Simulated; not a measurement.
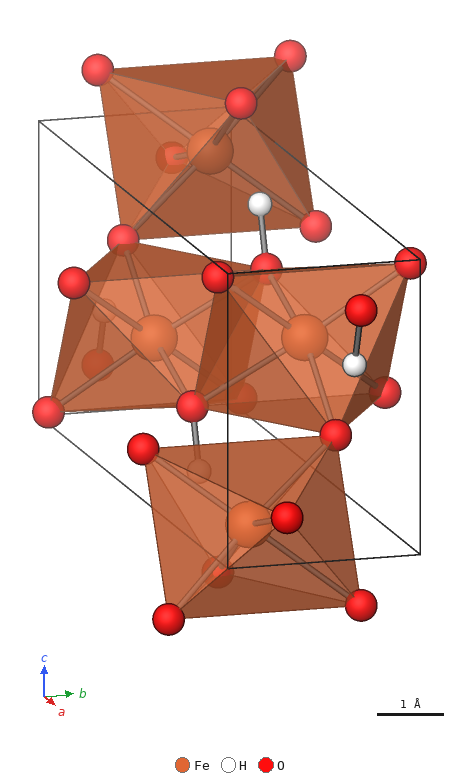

The starting structure (polyhedral view of the cell of the calculation, seen slightly off an axis; polyhedra are completed across the faces of the cell).

# FeHO$_{2}$: geometry relaxation (part 1 of 3)

- system: FeHO$_{2}$ (16 atoms in the cell)
- method: DFT PBE+U, scalar-relativistic, plane waves, PAW, Ueff = 4 eV on Fe d, spin-polarised

The structure derives from an entry of the Crystallography Open Database.

### Input file
```yaml
crystal:
  lattice:
    - [10.1102736445, 0.0, 0.0]
    - [0.0, 3.0821029938, 0.0]
    - [0.0, 0.0, 4.660447557]
  atoms:
    - { symbol: Fe, position: [0.8565142694, 0.25, 0.0633462642], spin: 4.29 }
    - { symbol: Fe, position: [0.1434857306, 0.75, 0.9366537358], spin: -4.29 }
    - { symbol: Fe, position: [0.6434857306, 0.75, 0.5633462642], spin: -4.29 }
    - { symbol: Fe, position: [0.3565142694, 0.25, 0.4366537358], spin: 4.29 }
    - { symbol: H, position: [0.093746316, 0.25, 0.3927931433] }
    - { symbol: H, position: [0.906253684, 0.75, 0.6072068567] }
    - { symbol: H, position: [0.406253684, 0.75, 0.8927931433] }
    - { symbol: H, position: [0.593746316, 0.25, 0.1072068567] }
    - { symbol: O, position: [0.1928963224, 0.25, 0.683118515] }
    - { symbol: O, position: [0.8071036776, 0.75, 0.316881485] }
    - { symbol: O, position: [0.3071036776, 0.75, 0.183118515] }
    - { symbol: O, position: [0.6928963224, 0.25, 0.816881485] }
    - { symbol: O, position: [0.0587455406, 0.25, 0.1907690816] }
    - { symbol: O, position: [0.9412544594, 0.75, 0.8092309184] }
    - { symbol: O, position: [0.4412544594, 0.75, 0.6907690816] }
    - { symbol: O, position: [0.5587455406, 0.25, 0.3092309184] }
basis:
  ecutwfc: 420
  ecutrho_ratio: 4
kpoints:
  mp_grid: { grid: [2, 6, 4] }
hamiltonian:
  xc: pbe
  hubbard: { sites: [{ species: Fe, l: d, u_eff: 4.0 }] }
scf:
  occupations: { method: gaussian, width: 0.05 }
  lower_state_search: "off"
output:
  forces: true
  stress: true
  eigenvalues: true
  populations: true
magnetization:
  spin_polarized: true
relax:
  f_tol: 0.01
  max_steps: 30
  cell: { stress_tol: 0.05 }
checkpoint:
  read: start.run
  write: ck
  compress: false
  write_wavefunctions: false
  write_every: 100000
```

Command:
```bash
dft run input.yaml --threads 4 --pin off --max-ram 10240MiB --backend cpu --events-out ev --progress --plain --runs-dir out
```

### Output
```
Warning: checkpoint.read: spin seed differs: saved e9973fde59ca…, current f56dc3ccc5f9…; the loaded state replaces the seed-built initial guess (but the starting_ns of a DFT+U solve that opens without the state's occupation matrices), so the run may converge into the producing seed's basin, or, where the symmetry group that follows from this deck's starting moments and starting_ns does not hold the saved magnetisation, lose that magnetisation at its first build. Where atoms have moved since the state was saved, this difference can also decide whether moments are moved with them. A self-consistent run of this deck without the state starts from its starting moments and, under a DFT+U term, its starting_ns
Fe: projections on atomic orbitals take those of the free atom [Ne] 3s2 3p6 3d6 4s2, of charge +0.00 (hamiltonian.pseudopotentials.projection_atoms); the dataset's partial waves leave at most 1.1e-6 of an orbital's norm unspanned inside its sphere
H: projections on atomic orbitals take those of the free atom 1s1, of charge +0.00 (hamiltonian.pseudopotentials.projection_atoms); the dataset's partial waves leave at most 1.2e-11 of an orbital's norm unspanned inside its sphere
O: projections on atomic orbitals take those of the free atom [He] 2s2 2p4, of charge +0.00 (hamiltonian.pseudopotentials.projection_atoms); the dataset's partial waves leave at most 1.9e-8 of an orbital's norm unspanned inside its sphere
Engine: dft, aarch64-unknown-linux-gnu
Pseudopotentials: kind: paw
Pseudopotential: Fe, paw, valence charge 16, recommended cutoff 420 eV (normal), Fe.paw
Pseudopotential: H, paw, valence charge 1, recommended cutoff 420 eV (normal), H.paw
Pseudopotential: O, paw, valence charge 6, recommended cutoff 420 eV (normal), O.paw
Functional definition: PBE
  parameter kappa = 0.804
  parameter beta = 0.06672455060314922
  exchange = pbe_x(kappa = kappa, mu = beta*pi^2/3)
  correlation = pbe_c(beta = beta)
Crystal: 16 atoms, lattice volume = 145.224 Å³
Basis set: ecut = 420 eV, 2837 PW (Γ), exchange–correlation on 144×48×64 points (8 copies of the dense FFT grid, shifted against one another)
Bands: 83, of which v1, the nominal top of the filled ones, is band 58 counted from 1 (57 counted from 0)
Symmetry: 4 space group operations
Space group: Pmc21 (ITA 26), of the structure as read, at distance tolerance 5.3e-5 Å
Magnetic group: BNS 62.443 (UNI 541), of the structure as read, at distance tolerance 5.3e-5 Å
k-points: 24 of 48
Non-local potential: Fe, projectors of the file, l = 0: 3, l = 1: 2, l = 2: 3, l = 3: 1
Non-local potential: H, projectors of the file, l = 0: 2, l = 1: 1
Non-local potential: O, projectors of the file, l = 0: 2, l = 1: 2, l = 2: 1
PAW form: soft (Blöchl's): semilocal exchange-correlation on the pseudo side does not see the compensation charge
PAW one-centre angular grid: Fe, 590 points (default); XC on 64 Gauss nodes
PAW one-centre angular grid: H, 110 points (default); XC on 64 Gauss nodes
PAW one-centre angular grid: O, 110 points (default); XC on 64 Gauss nodes
Initial density: read from a saved state, or passed on in memory by an earlier SCF of this step, an earlier step, the calling program or the single point that the run made first
Stability of the state it starts from, as read at its close in the collinear treatment: not read negative (Ritz values of 1 − χ₀K, real part plus size of imaginary part, from 0.72 to 0.78, by its mixing steps under the symmetry group of the SCF that read it); its run was given moments
Starting moments: Σ|m| = 17.16 μB on 4 of 16 sites; this step starts from the density that it was given
Initial wavefunctions: pseudopotential atomic-orbital guess
Functional: x = pbe(κ = 0.804, μ = 0.2195149727645171), c = pbe(β = 0.06672455060314922)
iter 1 solved again at ethr=1.46e-7 eV; its pass at ethr=3.10e-3 eV (dr2=1.70e-4 eV) is discarded
SCF iter   1: F=—  HF=-22517.173729 eV  |F-HF|=—  |Δ(HF+E_count)|=         —  Δρ=3.01e-6 (↑3.01e-6 ↓3.01e-6)  dr2=2.79e-8  dr2_m=1.59e-9  M=0.000 μB ∫|m|=17.960 μB  β_m=0.30  ethr=1.46e-7  ⟨swp⟩=3.6  Hψ=25110  notcnv=0
eigensolver tolerance schedule: the retry pair's looser diagonalisation over-reported the residual by 6083.01 of it (diagonalisation noise at 0.40 of the residual, at the tolerance the schedule requests for it); recorded, not acted on — ethr = c·dr2/N_el stays at c = 1.0e-1
preconditioner: auto → Resta (q_TF=auto, 2.628 Å⁻¹)  ε∞=5.0  [insulator: Δε(μ)=1.808 eV  Ē_g=14.103 eV  σ=0.050 eV  W_gap=1.00  n_scr=44 (ndim 8)  ℏωp=28.2 eV  f_vac=0.067  D(μ)=0.00/eV (n_scr^D=0)  ε∞_Penn≈5.0]
spin=Collinear: Resta preconditioning applied to the charge; magnetization (m = ρ↑ − ρ↓) channel mixes plain (no charge-response kernel on spin).
SCF iter   2: F=—  HF=-22517.173733 eV  |F-HF|=—  |Δ(HF+E_count)|=   3.88e-6  Δρ=1.31e-6 (↑1.31e-6 ↓1.31e-6)  dr2=4.33e-9  dr2_m=6.55e-10  M=0.000 μB ∫|m|=17.960 μB  β_m=0.35  ethr=2.40e-11  ⟨swp⟩=7.9  Hψ=15529  notcnv=0
SCF iter   3: F=-22517.173733 eV  HF=-22517.173733 eV  |F-HF|=1.97e-9  |Δ(HF+E_count)|=   1.55e-9  Δρ=8.29e-7 (↑8.29e-7 ↓8.29e-7)  dr2=2.01e-9  dr2_m=3.55e-10  M=0.000 μB ∫|m|=17.960 μB  ethr=3.73e-12  ⟨swp⟩=1.0  Hψ=8160  notcnv=0
SCF 1 converged in 3 iterations: F = -22517.173733 eV  dr2 = 2.01e-9
  greatest PAW one-centre occupation: 1.002 electrons in one spin orbital (limit 2), on the Fe atom at site 3 (counted from 0), in its partial waves of l = 1
relax step   1: F+E_penalty+E_count = -22517.17373320 eV  Δ(F+E_penalty+E_count) = +0.000e0 eV  max|allowed force component| = 3.164e-1 eV/Å  Δτ_max = 0.0000 Å  P = -1.964 GPa  Ω = 145.224 Å³  (3 SCF iters, dr2 threshold 1.00e-7 eV, accepted)
Crystal: 16 atoms, lattice volume = 144.281 Å³
Basis set: ecut = 420 eV, 2817 PW (Γ), exchange–correlation on 144×48×64 points (8 copies of the dense FFT grid, shifted against one another)
Initial density: handed on by an earlier stage of this run
Initial wavefunctions: those handed on with the density
iter 1 solved again at ethr=4.61e-6 eV; its pass at ethr=3.10e-3 eV (dr2=5.34e-3 eV) is discarded
SCF iter   1: F=—  HF=-22517.204703 eV  |F-HF|=—  |Δ(HF+E_count)|=         —  Δρ=1.87e-3 (↑1.87e-3 ↓1.87e-3)  dr2=5.49e-3  dr2_m=1.52e-3  M=0.000 μB ∫|m|=17.929 μB  β_m=0.30  ethr=4.61e-6  ⟨swp⟩=2.3  Hψ=19561  notcnv=0
preconditioner: auto → Resta (q_TF=auto, 2.631 Å⁻¹)  ε∞=5.0  [insulator: Δε(μ)=1.820 eV  Ē_g=14.157 eV  σ=0.050 eV  W_gap=1.00  n_scr=44 (ndim 8)  ℏωp=28.3 eV  f_vac=0.067  D(μ)=0.00/eV (n_scr^D=0)  ε∞_Penn≈5.0]
spin=Collinear: Resta preconditioning applied to the charge; magnetization (m = ρ↑ − ρ↓) channel mixes plain (no charge-response kernel on spin).
SCF iter   2: F=—  HF=-22517.205169 eV  |F-HF|=—  |Δ(HF+E_count)|=   4.66e-4  Δρ=1.32e-3 (↑1.32e-3 ↓1.32e-3)  dr2=2.50e-3  dr2_m=8.29e-4  M=0.000 μB ∫|m|=17.926 μB  β_m=0.61  ethr=4.61e-6  ⟨swp⟩=1.0  Hψ=3984  notcnv=0
SCF iter   3: F=—  HF=-22517.206083 eV  |F-HF|=—  |Δ(HF+E_count)|=   9.14e-4  Δρ=3.64e-4 (↑3.64e-4 ↓3.64e-4)  dr2=4.68e-4  dr2_m=3.40e-5  M=0.000 μB ∫|m|=17.929 μB  β_m=0.57  ethr=2.15e-6  ⟨swp⟩=2.3  Hψ=5841  notcnv=0
SCF iter   4: F=—  HF=-22517.206078 eV  |F-HF|=—  |Δ(HF+E_count)|=   4.65e-6  Δρ=1.13e-4 (↑1.13e-4 ↓1.13e-4)  dr2=4.77e-5  dr2_m=2.42e-6  M=0.000 μB ∫|m|=17.924 μB  β_m=0.58  ethr=4.04e-7  ⟨swp⟩=2.9  Hψ=5816  notcnv=0
SCF iter   5: F=—  HF=-22517.206083 eV  |F-HF|=—  |Δ(HF+E_count)|=   4.95e-6  Δρ=7.57e-5 (↑7.57e-5 ↓7.57e-5)  dr2=1.70e-5  dr2_m=2.15e-6  M=0.000 μB ∫|m|=17.926 μB  β_m=0.63  ethr=4.12e-8  ⟨swp⟩=2.0  Hψ=5388  notcnv=0
SCF iter   6: F=—  HF=-22517.206085 eV  |F-HF|=—  |Δ(HF+E_count)|=   1.99e-6  Δρ=3.11e-5 (↑3.11e-5 ↓3.11e-5)  dr2=3.18e-6  dr2_m=2.91e-7  M=0.000 μB ∫|m|=17.926 μB  β_m=0.65  ethr=1.47e-8  ⟨swp⟩=2.4  Hψ=5698  notcnv=0
SCF iter   7: F=-22517.206086 eV  HF=-22517.206085 eV  |F-HF|=1.45e-7  |Δ(HF+E_count)|=   5.85e-7  Δρ=6.69e-6 (↑6.67e-6 ↓6.69e-6)  dr2=1.96e-7  dr2_m=1.95e-8  M=0.000 μB ∫|m|=17.925 μB  ethr=1.38e-9  ⟨swp⟩=6.1  Hψ=14981  notcnv=0
SCF 2 converged in 7 iterations: F = -22517.206086 eV  dr2 = 1.96e-7
[... from here on the iterations of each SCF are left out, up to the last one ...]
relax step   2: F+E_penalty+E_count = -22517.20608560 eV  Δ(F+E_penalty+E_count) = -3.235e-2 eV  max|allowed force component| = 1.803e-1 eV/Å  Δτ_max = 0.0174 Å  P = -0.739 GPa  Ω = 144.281 Å³  energy of the carried Pulay correction = +4.569e-3 eV  (7 SCF iters, dr2 threshold 1.60e-6 eV, accepted)
Crystal: 16 atoms, lattice volume = 143.533 Å³
Basis set: ecut = 420 eV, 2801 PW (Γ), exchange–correlation on 144×48×64 points (8 copies of the dense FFT grid, shifted against one another)
preconditioner: auto → Resta (q_TF=auto, 2.633 Å⁻¹)  ε∞=5.0  [insulator: Δε(μ)=1.844 eV  Ē_g=14.197 eV  σ=0.050 eV  W_gap=1.00  n_scr=44 (ndim 8)  ℏωp=28.4 eV  f_vac=0.066  D(μ)=0.00/eV (n_scr^D=0)  ε∞_Penn≈5.0]
spin=Collinear: Resta preconditioning applied to the charge; magnetization (m = ρ↑ − ρ↓) channel mixes plain (no charge-response kernel on spin).
SCF 3 converged in 7 iterations: F = -22517.224189 eV  dr2 = 1.73e-7
relax step   3: F+E_penalty+E_count = -22517.22418902 eV  Δ(F+E_penalty+E_count) = -1.810e-2 eV  max|allowed force component| = 7.380e-2 eV/Å  Δτ_max = 0.0174 Å  P = +0.296 GPa  Ω = 143.533 Å³  energy of the carried Pulay correction = +8.218e-3 eV  (7 SCF iters, dr2 threshold 1.60e-6 eV, accepted)
Crystal: 16 atoms, lattice volume = 143.883 Å³
Basis set: ecut = 420 eV, 2809 PW (Γ), exchange–correlation on 144×48×64 points (8 copies of the dense FFT grid, shifted against one another)
preconditioner: auto → Resta (q_TF=auto, 2.632 Å⁻¹)  ε∞=5.0  [insulator: Δε(μ)=1.876 eV  Ē_g=14.188 eV  σ=0.050 eV  W_gap=1.00  n_scr=44 (ndim 8)  ℏωp=28.4 eV  f_vac=0.067  D(μ)=0.00/eV (n_scr^D=0)  ε∞_Penn≈5.0]
spin=Collinear: Resta preconditioning applied to the charge; magnetization (m = ρ↑ − ρ↓) channel mixes plain (no charge-response kernel on spin).
SCF 4 converged in 7 iterations: F = -22517.229671 eV  dr2 = 9.46e-8
relax step   4: F+E_penalty+E_count = -22517.22967112 eV  Δ(F+E_penalty+E_count) = -5.482e-3 eV  max|allowed force component| = 2.162e-2 eV/Å  Δτ_max = 0.0178 Å  P = +0.359 GPa  Ω = 143.883 Å³  energy of the carried Pulay correction = +6.512e-3 eV  (7 SCF iters, dr2 threshold 9.41e-7 eV, accepted)
Crystal: 16 atoms, lattice volume = 144.484 Å³
Basis set: ecut = 420 eV, 2825 PW (Γ), exchange–correlation on 144×48×64 points (8 copies of the dense FFT grid, shifted against one another)
preconditioner: auto → Resta (q_TF=auto, 2.630 Å⁻¹)  ε∞=5.0  [insulator: Δε(μ)=1.892 eV  Ē_g=14.142 eV  σ=0.050 eV  W_gap=1.00  n_scr=44 (ndim 8)  ℏωp=28.3 eV  f_vac=0.067  D(μ)=0.00/eV (n_scr^D=0)  ε∞_Penn≈5.0]
spin=Collinear: Resta preconditioning applied to the charge; magnetization (m = ρ↑ − ρ↓) channel mixes plain (no charge-response kernel on spin).
SCF 5 converged in 7 iterations: F = -22517.228374 eV  dr2 = 1.73e-7
relax step   5: F+E_penalty+E_count = -22517.22837366 eV  Δ(F+E_penalty+E_count) = +1.297e-3 eV  max|allowed force component| = 1.537e-1 eV/Å  Δτ_max = 0.0266 Å  P = -0.264 GPa  Ω = 144.484 Å³  energy of the carried Pulay correction = +3.586e-3 eV  (7 SCF iters, dr2 threshold 3.33e-7 eV, accepted)
Crystal: 16 atoms, lattice volume = 144.456 Å³
preconditioner: auto → Resta (q_TF=auto, 2.630 Å⁻¹)  ε∞=5.0  [insulator: Δε(μ)=1.898 eV  Ē_g=14.157 eV  σ=0.050 eV  W_gap=1.00  n_scr=44 (ndim 8)  ℏωp=28.3 eV  f_vac=0.067  D(μ)=0.00/eV (n_scr^D=0)  ε∞_Penn≈5.0]
spin=Collinear: Resta preconditioning applied to the charge; magnetization (m = ρ↑ − ρ↓) channel mixes plain (no charge-response kernel on spin).
SCF 6 converged in 5 iterations: F = -22517.230199 eV  dr2 = 6.49e-7
relax step   6: F+E_penalty+E_count = -22517.23019910 eV  Δ(F+E_penalty+E_count) = -1.825e-3 eV  max|allowed force component| = 7.143e-3 eV/Å  Δτ_max = 0.0029 Å  P = -0.030 GPa  Ω = 144.456 Å³  energy of the carried Pulay correction = +3.722e-3 eV  (5 SCF iters, dr2 threshold 1.48e-6 eV, accepted)
Initial wavefunctions: pseudopotential atomic-orbital guess (no wavefunctions were taken with the density)
preconditioner: auto → Resta (q_TF=auto, 2.630 Å⁻¹)  ε∞=5.0  [insulator: Δε(μ)=1.894 eV  Ē_g=14.155 eV  σ=0.050 eV  W_gap=1.00  n_scr=44 (ndim 8)  ℏωp=28.3 eV  f_vac=0.067  D(μ)=0.00/eV (n_scr^D=0)  ε∞_Penn≈5.0]
spin=Collinear: Resta preconditioning applied to the charge; magnetization (m = ρ↑ − ρ↓) channel mixes plain (no charge-response kernel on spin).
SCF 7 converged in 7 iterations: F = -22517.226771 eV  dr2 = 1.15e-10
relax step   7: F+E_penalty+E_count = -22517.22677079 eV  Δ(F+E_penalty+E_count) = +3.428e-3 eV  max|allowed force component| = 7.224e-3 eV/Å  Δτ_max = 0.0000 Å  P = -0.075 GPa  Ω = 144.456 Å³  stress off target by 7.94e-2 GPa  SCF on the basis re-selected at this cell (its energy is not comparable with the rows above)  (7 SCF iters)
basis re-selected at this cell: Δ(F+E_penalty+E_count) = +3.428e-3 eV, ΔP = -0.044 GPa vs the last step (what re-selecting the basis moved, of the pressure what is left beyond the Pulay correction that the steps carried, after the strain that the cell walked since its last selection, with what the two solves' SCF thresholds leave and, on support functions, any second-order correction that the steps lacked; it is no measure of the basis error at this ecutwfc). This SCF's stress stands 7.94e-2 GPa from its target on what of the cell is left free (relax.cell.stress_tol is 5.00e-2 GPa) and its largest allowed force component is 7.22e-3 eV/Å (relax.f_tol is 1.00e-2 eV/Å): not within both, so this SCF does not close the relaxation
```

The PBE+U cell relaxation behind this (16 atoms in its input) took 2.8 min of wall time on 4 threads of Arm Neoverse V1, with a peak memory of 0.91 GiB. The host was shared, and the program was a development build.
